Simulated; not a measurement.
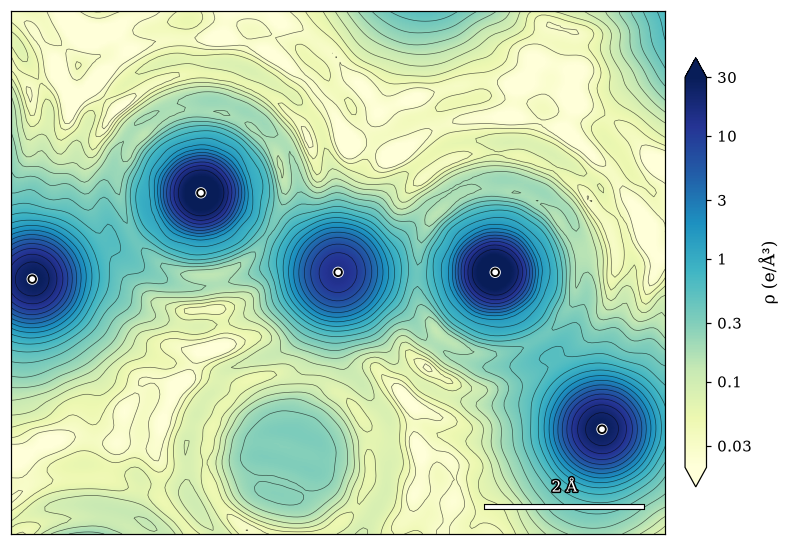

A point defect in Ga2AsP, in a 64-site supercell (relaxed): valence pseudo-density, on a plane through the defect site (centre) and two of its neighbours; periodic copies of the defect may show near the edges. Circles mark nuclei.

Host space group R3m; k mesh 2×1×1, Gaussian smearing of 0.05 eV; spin-polarised. The host cell comes from a database of computed structures, not from a measurement. Periodic copies of the defect are only 7.9 Å apart, so its states may overlap. The defect started at one place with small seeded moments; other sites and spin states weren't tried.

These are results of an electronic-structure code, DFT PBE, scalar-relativistic, plane waves, PAW, not measurements.

**Which defect is it: interstitial H, F on an arsenic site or a phosphorus vacancy?**

F on an arsenic site: the site holds an atom whose density differs from that of its host twins. Counted by group (filled d shells left out), the cell holds 2 valence electrons more than the perfect one, and no moment.

Cost: 3 timed runs behind this (inputs of 64 atoms) took 24 s to 11 min of wall time each, on 8 threads of Arm Neoverse V1. Launch command: `dft run input.yaml --threads 8 --pin off --max-ram 16384MiB --backend cpu --events-out ev --progress --plain --runs-dir out`. The machines were shared with other jobs. The program was a development build.
